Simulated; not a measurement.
**W15PSe32: single-point calculation (part 1 of 2)**

The run: single-point calculation of W15PSe32 (defect cell, 48 atoms in the cell). Method and program: DFT PBE, scalar-relativistic, plane waves, PAW, spin-polarised.

The structure derives from a Materials Project entry.

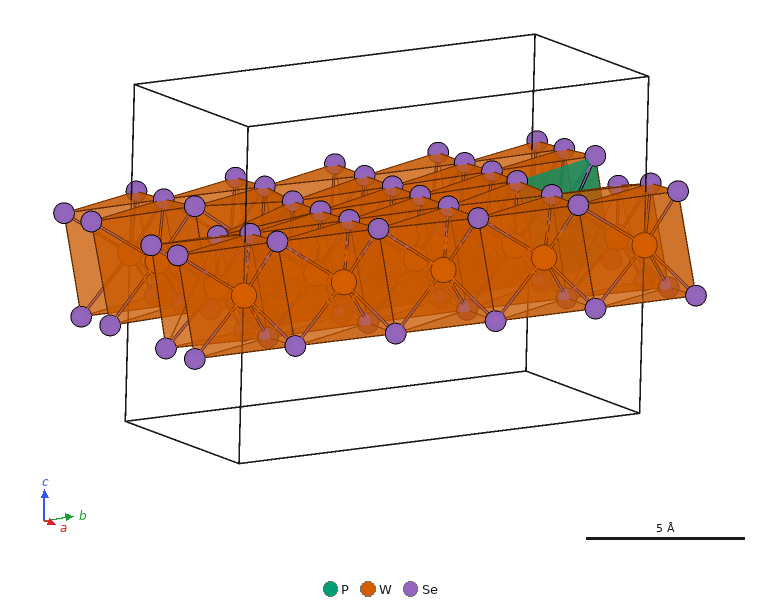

**Figure 1.** The structure as given in the input (polyhedral view of the cell of the calculation, with the vacuum cut short, seen slightly off an axis; polyhedra are completed across the faces of the cell). An atom can appear more than once, as a periodic image.

**Input**
```yaml
crystal:
  lattice:
    - [-6.635875, 11.493672, 1.0e-06]
    - [6.635876, 11.493672, 2.0e-06]
    - [1.658969, 2.873418, -16.658142]
  atoms:
    - { symbol: P, position: [0.4626511055, -0.0361480012, 0.0150731219], spin: 0.2 }
    - { symbol: W, position: [0.5049620872, 0.2549567992, -0.0095224169], spin: 0.11 }
    - { symbol: W, position: [0.7550292076, 0.0024715609, -0.0052833537] }
    - { symbol: W, position: [0.0013330358, 0.0007879093, -0.0006290022] }
    - { symbol: W, position: [0.0003324839, 0.2502793622, 0.0008834997] }
    - { symbol: W, position: [0.0010594567, 0.4990472094, 0.0005681716] }
    - { symbol: W, position: [0.0014996602, 0.7500463119, -0.0002029448] }
    - { symbol: W, position: [0.2452841556, -0.0003733772, 0.0043705629] }
    - { symbol: W, position: [0.241822166, 0.2574385058, 0.0017091976], spin: 0.21 }
    - { symbol: W, position: [0.2511817666, 0.5011514797, -0.001188734] }
    - { symbol: W, position: [0.5013583078, 0.5019284912, -0.0007019572] }
    - { symbol: W, position: [0.5002521523, 0.7475281523, 0.0049830761] }
    - { symbol: W, position: [0.7508379084, 0.2523380086, -0.0029556291] }
    - { symbol: W, position: [0.7505767497, 0.5008539145, 0.0011923384] }
    - { symbol: W, position: [0.7567656029, 0.7444644558, 0.0032571105] }
    - { symbol: W, position: [0.2504921453, 0.7501850334, 0.001075504] }
    - { symbol: Se, position: [0.8379401877, 0.1107325237, 0.8954927719] }
    - { symbol: Se, position: [0.3342126195, 0.1103804441, 0.9083837043], spin: 0.2 }
    - { symbol: Se, position: [0.3311486068, 0.3603348486, 0.8973400187] }
    - { symbol: Se, position: [0.3339312025, 0.6109893489, 0.8989899307] }
    - { symbol: Se, position: [0.5905522674, 0.1208147846, 0.8873594441], spin: 0.13 }
    - { symbol: Se, position: [0.5859434169, 0.3671889519, 0.8945676874] }
    - { symbol: Se, position: [0.8349099254, 0.3612116383, 0.8990297079] }
    - { symbol: Se, position: [0.8346603357, 0.6082538359, 0.9005200376] }
    - { symbol: Se, position: [0.8354465024, 0.8567062464, 0.8990431306] }
    - { symbol: Se, position: [0.0853653572, 0.1086044383, 0.8998189995] }
    - { symbol: Se, position: [0.081167103, 0.3603838613, 0.8989485551] }
    - { symbol: Se, position: [0.0839125221, 0.6088695533, 0.899047743] }
    - { symbol: Se, position: [0.0855805949, 0.8578351565, 0.8991474283] }
    - { symbol: Se, position: [0.3349488619, 0.8593019161, 0.9023040208] }
    - { symbol: Se, position: [0.5838019605, 0.6134028384, 0.9003128028] }
    - { symbol: Se, position: [0.5879722789, 0.8638990038, 0.9098874259], spin: 0.2 }
    - { symbol: Se, position: [0.8325007447, 0.0605350844, 0.0978546837] }
    - { symbol: Se, position: [0.3181143578, 0.0678365963, 0.1080913415], spin: 0.2 }
    - { symbol: Se, position: [0.3400546918, 0.3067998546, 0.0964262527] }
    - { symbol: Se, position: [0.3345604113, 0.5573202184, 0.1004532301] }
    - { symbol: Se, position: [0.5761198516, 0.0531397367, 0.0736162036], spin: 0.2 }
    - { symbol: Se, position: [0.5845341963, 0.3065739326, 0.0973945688] }
    - { symbol: Se, position: [0.8324004307, 0.3078723534, 0.1003775286] }
    - { symbol: Se, position: [0.8372949928, 0.5543274799, 0.1030256098] }
    - { symbol: Se, position: [0.8342140529, 0.8131136876, 0.099824913] }
    - { symbol: Se, position: [0.0789840999, 0.05857336, 0.103057987] }
    - { symbol: Se, position: [0.0795475545, 0.3107818004, 0.1032797261] }
    - { symbol: Se, position: [0.0856165097, 0.5580655141, 0.1004009727] }
    - { symbol: Se, position: [0.0833269343, 0.8084914293, 0.1008981313] }
    - { symbol: Se, position: [0.3320269498, 0.8058503157, 0.105263146] }
    - { symbol: Se, position: [0.5842199441, 0.5552507402, 0.1029227688] }
    - { symbol: Se, position: [0.5941939404, 0.7943542696, 0.108897814], spin: 0.2 }
magnetization:
  spin_polarized: true
basis:
  ecutwfc: 420
  fft_grid_basis: typed
kpoints:
  mp_grid: { grid: [1, 1, 1] }
hamiltonian:
  xc: pbe
  pseudopotentials: { kind: paw }
scf:
  occupations: { method: gaussian, width: 0.05 }
output:
  forces: true
  stress: false
  eigenvalues: true
  bader: true
  write_density: true
  volumetric_format: npy
  populations: true
```

Run as:
```bash
dft run input.yaml --threads 8 --pin off --max-ram 16384MiB --backend cpu --events-out ev --progress --plain --runs-dir out
```

**Log**
```
Engine: dft, x86_64-unknown-linux-gnu
Pseudopotentials: kind: paw
Pseudopotential: P, paw, valence charge 5, recommended cutoff 420 eV (normal), P.paw
Pseudopotential: W, paw, valence charge 14, recommended cutoff 420 eV (normal), W.paw
Pseudopotential: Se, paw, valence charge 16, recommended cutoff 420 eV (normal), Se.paw
Functional definition: PBE
  parameter kappa = 0.804
  parameter beta = 0.06672455060314922
  exchange = pbe_x(kappa = kappa, mu = beta*pi^2/3)
  correlation = pbe_c(beta = beta)
Crystal: 48 atoms, lattice volume = 2541.052 Å³
Basis set: ecut = 420 eV, 49711 PW (Γ), exchange–correlation on 180×180×240 points (8 copies of the dense FFT grid, shifted against one another)
Bands: 438, of which v1, the nominal top of the filled ones, is band 364 counted from 1 (363 counted from 0)
Symmetry: 1 space group operations
Space group: P1 (ITA 1), of the structure as read, at distance tolerance 1.4e-4 Å
Magnetic group: BNS 1.1 (UNI 1), of the structure as read, at distance tolerance 1.4e-4 Å
k-points: 1
Non-local potential: P, projectors of the file, l = 0: 2, l = 1: 2, l = 2: 2
Non-local potential: W, projectors of the file, l = 0: 3, l = 1: 2, l = 2: 2, l = 3: 1
Non-local potential: Se, projectors of the file, l = 0: 2, l = 1: 2, l = 2: 3, l = 3: 1
PAW form: soft (Blöchl's): semilocal exchange-correlation on the pseudo side does not see the compensation charge
PAW one-centre angular grid: P, 110 points (default); XC on 64 Gauss nodes
PAW one-centre angular grid: W, 590 points (default); XC on 64 Gauss nodes
PAW one-centre angular grid: Se, 590 points (default); XC on 64 Gauss nodes
Initial density: superposition of atomic densities (neutral atoms: chi_scale 0, normalization atom)
Starting moments: Σ|m| = 1.65 μB on 9 of 48 sites
Initial wavefunctions: pseudopotential atomic-orbital guess
Functional: x = pbe(κ = 0.804, μ = 0.2195149727645171), c = pbe(β = 0.06672455060314922)
iter 1 solved again at ethr=2.58e-3 eV; its pass at ethr=3.10e-3 eV (dr2=1.87e1 eV) is discarded
SCF iter   1: F=—  HF=-331564.003015 eV  |F-HF|=—  |Δ(HF+E_count)|=         —  Δρ=1.02e-2 (↑1.02e-2 ↓1.02e-2)  dr2=1.88e1  dr2_m=5.73e-2  M=0.965 μB ∫|m|=1.073 μB  β_m=0.30  ethr=2.58e-3  ⟨swp⟩=2.0  Hψ=4479  notcnv=0
Mixer restart at iter 1: flushing history
preconditioner: auto → Resta (q_TF=auto, 2.215 Å⁻¹)  ε∞=3.0  [insulator: Δε(μ)=0.149 eV  Ē_g=8.823 eV  σ=0.050 eV  W_gap=0.96  n_scr=456 (ndim 8)  ℏωp=12.5 eV  f_vac=0.592  D(μ)=2.47/eV (n_scr^D=2)  ε∞_Penn≈3.0  vacuum switching on, ρ_ref=5.6e-3 e/Å³]
spin=Collinear: Resta preconditioning applied to the charge; magnetization (m = ρ↑ − ρ↓) channel mixes plain (no charge-response kernel on spin).
SCF iter   2: F=—  HF=-331561.485847 eV  |F-HF|=—  |Δ(HF+E_count)|=    2.52e0  Δρ=7.41e-3 (↑7.28e-3 ↓7.41e-3)  dr2=6.71e0  dr2_m=2.96e-2  M=0.982 μB ∫|m|=1.099 μB  β_m=0.51  ethr=2.58e-3  ⟨swp⟩=5.0  Hψ=1046  notcnv=0
SCF iter   3: F=—  HF=-331562.041045 eV  |F-HF|=—  |Δ(HF+E_count)|=   5.55e-1  Δρ=3.52e-3 (↑3.44e-3 ↓3.52e-3)  dr2=4.31e0  dr2_m=4.88e-3  M=0.996 μB ∫|m|=1.165 μB  β_m=0.46  ethr=9.23e-4  ⟨swp⟩=3.0  Hψ=1418  notcnv=0  defer=132
SCF iter   4: F=—  HF=-331561.848151 eV  |F-HF|=—  |Δ(HF+E_count)|=   1.93e-1  Δρ=1.83e-3 (↑1.74e-3 ↓1.83e-3)  dr2=9.32e-1  dr2_m=1.76e-3  M=0.999 μB ∫|m|=1.178 μB  β_m=0.45  ethr=5.93e-4  ⟨swp⟩=3.0  Hψ=1048  notcnv=0  defer=132
SCF iter   5: F=—  HF=-331561.851946 eV  |F-HF|=—  |Δ(HF+E_count)|=   3.79e-3  Δρ=8.30e-4 (↑8.04e-4 ↓8.30e-4)  dr2=1.47e-1  dr2_m=6.73e-4  M=1.000 μB ∫|m|=1.212 μB  β_m=0.45  ethr=1.28e-4  ⟨swp⟩=2.0  Hψ=1070  notcnv=0  defer=136
SCF iter   6: F=—  HF=-331561.851002 eV  |F-HF|=—  |Δ(HF+E_count)|=   9.44e-4  Δρ=3.43e-4 (↑3.38e-4 ↓3.43e-4)  dr2=2.20e-2  dr2_m=1.28e-4  M=1.000 μB ∫|m|=1.230 μB  β_m=0.47  ethr=2.03e-5  ⟨swp⟩=2.0  Hψ=1112  notcnv=0  defer=136
SCF iter   7: F=—  HF=-331561.853159 eV  |F-HF|=—  |Δ(HF+E_count)|=   2.16e-3  Δρ=2.06e-4 (↑2.00e-4 ↓2.06e-4)  dr2=9.84e-3  dr2_m=2.68e-5  M=1.000 μB ∫|m|=1.240 μB  β_m=0.45  ethr=3.03e-6  ⟨swp⟩=2.0  Hψ=1163  notcnv=0  defer=136
SCF iter   8: F=—  HF=-331561.854662 eV  |F-HF|=—  |Δ(HF+E_count)|=   1.50e-3  Δρ=1.10e-4 (↑1.02e-4 ↓1.10e-4)  dr2=1.62e-3  dr2_m=1.40e-5  M=1.000 μB ∫|m|=1.245 μB  β_m=0.54  ethr=1.35e-6  ⟨swp⟩=2.0  Hψ=974  notcnv=0  defer=136
SCF iter   9: F=—  HF=-331561.856065 eV  |F-HF|=—  |Δ(HF+E_count)|=   1.40e-3  Δρ=5.05e-5 (↑4.84e-5 ↓5.05e-5)  dr2=6.44e-4  dr2_m=3.02e-6  M=1.000 μB ∫|m|=1.249 μB  β_m=0.52  ethr=2.22e-7  ⟨swp⟩=2.0  Hψ=1102  notcnv=0  defer=136
SCF iter  10: F=—  HF=-331561.856140 eV  |F-HF|=—  |Δ(HF+E_count)|=   7.44e-5  Δρ=3.71e-5 (↑3.71e-5 ↓3.59e-5)  dr2=4.64e-4  dr2_m=4.60e-7  M=1.000 μB ∫|m|=1.250 μB  β_m=0.43  ethr=8.86e-8  ⟨swp⟩=2.0  Hψ=1099  notcnv=0  defer=136
SCF iter  11: F=—  HF=-331561.856106 eV  |F-HF|=—  |Δ(HF+E_count)|=   3.42e-5  Δρ=1.36e-5 (↑1.14e-5 ↓1.36e-5)  dr2=2.43e-5  dr2_m=3.37e-7  M=1.000 μB ∫|m|=1.251 μB  β_m=0.53  ethr=6.38e-8  ⟨swp⟩=2.0  Hψ=924  notcnv=0  defer=136
SCF iter  12: F=—  HF=-331561.856120 eV  |F-HF|=—  |Δ(HF+E_count)|=   1.42e-5  Δρ=7.14e-6 (↑7.14e-6 ↓6.89e-6)  dr2=1.22e-5  dr2_m=1.16e-7  M=1.000 μB ∫|m|=1.252 μB  β_m=0.58  ethr=3.34e-9  ⟨swp⟩=2.5  Hψ=1166  notcnv=0  defer=136
SCF iter  13: F=—  HF=-331561.856126 eV  |F-HF|=—  |Δ(HF+E_count)|=   6.59e-6  Δρ=6.66e-6 (↑5.77e-6 ↓6.66e-6)  dr2=1.61e-5  dr2_m=5.46e-8  M=1.000 μB ∫|m|=1.252 μB  β_m=0.45  ethr=1.68e-9  ⟨swp⟩=2.0  Hψ=1136  notcnv=0  defer=136
SCF iter  14: F=—  HF=-331561.856125 eV  |F-HF|=—  |Δ(HF+E_count)|=   9.44e-7  Δρ=2.66e-6 (↑2.37e-6 ↓2.66e-6)  dr2=1.60e-6  dr2_m=3.13e-8  M=1.000 μB ∫|m|=1.252 μB  β_m=0.41  ethr=1.68e-9  ⟨swp⟩=2.0  Hψ=980  notcnv=0  defer=136
SCF iter  15: F=—  HF=-331561.856125 eV  |F-HF|=—  |Δ(HF+E_count)|=   1.69e-7  Δρ=1.41e-6 (↑1.41e-6 ↓1.25e-6)  dr2=2.18e-7  dr2_m=1.15e-8  M=1.000 μB ∫|m|=1.252 μB  β_m=0.50  ethr=2.20e-10  ⟨swp⟩=2.0  Hψ=1102  notcnv=0  defer=136
SCF iter  16: F=—  HF=-331561.856125 eV  |F-HF|=—  |Δ(HF+E_count)|=   2.78e-7  Δρ=9.51e-7 (↑8.95e-7 ↓9.51e-7)  dr2=2.29e-7  dr2_m=3.24e-9  M=1.000 μB ∫|m|=1.252 μB  β_m=0.47  ethr=3.00e-11  ⟨swp⟩=2.0  Hψ=1166  notcnv=0  defer=136
SCF iter  17: F=—  HF=-331561.856126 eV  |F-HF|=—  |Δ(HF+E_count)|=   1.31e-7  Δρ=6.03e-7 (↑6.03e-7 ↓5.90e-7)  dr2=7.22e-8  dr2_m=1.88e-9  M=1.000 μB ∫|m|=1.252 μB  β_m=0.46  ethr=3.00e-11  ⟨swp⟩=2.0  Hψ=1101  notcnv=0  defer=136
SCF iter  18: F=—  HF=-331561.856126 eV  |F-HF|=—  |Δ(HF+E_count)|=   3.81e-8  Δρ=3.08e-7 (↑3.00e-7 ↓3.08e-7)  dr2=1.21e-8  dr2_m=1.02e-9  M=1.000 μB ∫|m|=1.252 μB  β_m=0.60  ethr=9.94e-12  ⟨swp⟩=2.0  Hψ=1101  notcnv=0  defer=136
SCF iter  19: F=-331561.856126 eV  HF=-331561.856126 eV  |F-HF|=3.20e-8  |Δ(HF+E_count)|=   1.29e-8  Δρ=3.12e-7 (↑2.82e-7 ↓3.12e-7)  dr2=3.46e-8  dr2_m=2.88e-10  M=1.000 μB ∫|m|=1.252 μB  ethr=1.67e-12  ⟨swp⟩=12.0  Hψ=3899  notcnv=0
SCF 1 converged in 19 iterations: F = -331561.856126 eV  dr2 = 3.46e-8
  greatest PAW one-centre occupation: 1.000 electrons in one spin orbital (limit 2), on the Se atom at site 36 (counted from 0), in its partial waves of l = 2
```

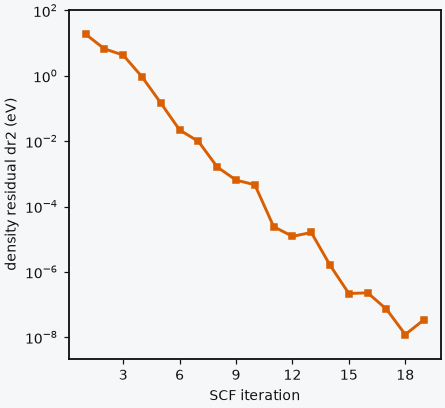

**Figure 2.** Convergence of the self-consistent field: density residual dr2 against the SCF iteration. The residual comes down, with one marked jump up, by a factor of about 3, at step 19.

```
SCF converged after 19 iterations
Magnetization: 1.0000 μB (364.0000 up, 363.0000 down)
Absolute magnetization: 1.2479 μB (∫|ρ↑−ρ↓|, with the PAW one-centre terms)
Spin contamination: 0.0065 ħ² per cell (⟨S²⟩ above its minimum at these occupations)
Per-site moments (μB) at R_I (Å): [(0.013380265996057294, 0.9842268636703748), (0.10840994690501324, 1.036473871548965), (0.017485061882392464, 1.0120897131752116), (0.005481564206891723, 1.0455458440745713), (-0.0049723955807260915, 1.0494721527475064), (0.0070096384051080715, 1.045262009211069), (-0.00031887708619556774, 1.048188259561215), (0.005061765449859251, 1.0399624521744903), (0.21047943011802608, 1.0321838513171961), (0.008766074601996701, 1.0482785040769758), (0.0033836252995597597, 1.0477124571500893), (0.018741123876510273, 1.0420084226911597), (0.0010440821391396876, 1.0446934690342353), (0.018392917121899627, 1.0489709782708276), (-0.0066307690636447396, 1.0277021272316165), (0.0036834278735208372, 1.0481620990369838), (0.006443969843590923, 1.0426042133822964), (-0.004936749226346645, 1.0005226746968598), (-0.001547969923851306, 1.0437354672374306), (0.004833836508126571, 1.0497552099367427), (0.13485771407018207, 1.0382248354701855), (0.0015172445379735707, 1.03852525356929), (-0.0007105731497081259, 1.0446934690342353), (-0.0009096776529034191, 1.0429819511287908), (0.0008779104956041945, 1.039229161816659), (0.0008810097124555559, 1.0446270167109026), (0.0006495448483671677, 1.038775482913634), (0.0025704088218527913, 1.0482785040769758), (0.00029141088501441644, 1.0497034647445413), (0.0012303657090366566, 1.0496393352433184), (0.0008778016475306923, 1.0465224763186785), (0.019539458731695, 0.998316394714547), (0.0018402365969824965, 1.0428587646923646), (-0.0027534556880493967, 0.9842268636703748), (0.006788142861447552, 1.0429520589633778), (0.0015353051102538374, 1.0485667754183297), (0.00725969109082457, 1.0120897131752116), (0.004886500222327155, 1.047668224232047), (0.0015000658888303302, 1.0490446834725788), (-0.0003170648796023368, 1.0409315776781636), (0.0007827017670309426, 1.0457244395251633), (0.0002019590980351973, 1.0399624521744903), (0.00041652791168743456, 1.0388544050228834), (0.0037297559044744064, 1.0504694573443416), (0.0006267833768338062, 1.0481620990369838), (0.0014661753877985538, 1.0540254460727025), (0.0008745803076648541, 1.0420084226911597), (0.002032156140165668, 0.9988625034827591)]
Free energy (F): -331561.856126 eV
Harris-Foulkes:  -331561.856126 eV  (|F-HF|=3.20e-8)
Internal energy: -331561.855837 eV  (E = F + TS)
E sigma→0 (E₀):  -331561.855981 eV
Entropy (-TS):   -0.000289 eV (-0.006 meV/atom)
Fermi energy:    1.925234 eV
--- Per-component energies (eV) ---
  E_band       = -21201.582633
  E_kinetic    = 10630.596661
  E_local      = -498895.125481  (includes V_loc(G=0)·N_el)
  E_nonlocal   = -19003.600121
  E_hartree    = 243876.374725
  E_xc         = -7406.883247
  E_vxc        = -6793.721441  (∫ρ·V_xc dr)
  E_paw        = -190176.774779  (= ΣΔE_a)
  E_vpaw       = 5107.532355  (= ΣTr[D̂ρ^β])
  E_aug_tail   = -0.019894  (compensation charges beyond the density's cutoff)
  E_ewald      = 129413.576298
  E_smearing   = -0.000289  (= −TS)
  E_closure    = -0.000000  (closes the sum)
  Σ components = -331561.856126   (vs F -331561.856126, Δ=0.00e0)
```

The run behind this (48 atoms in its input) took 2.7 min on 8 threads of Intel Xeon Platinum 8259CL (Skylake/Cascade Lake), with a peak memory of 5.9 GiB. The host was shared, and the program was a development build.
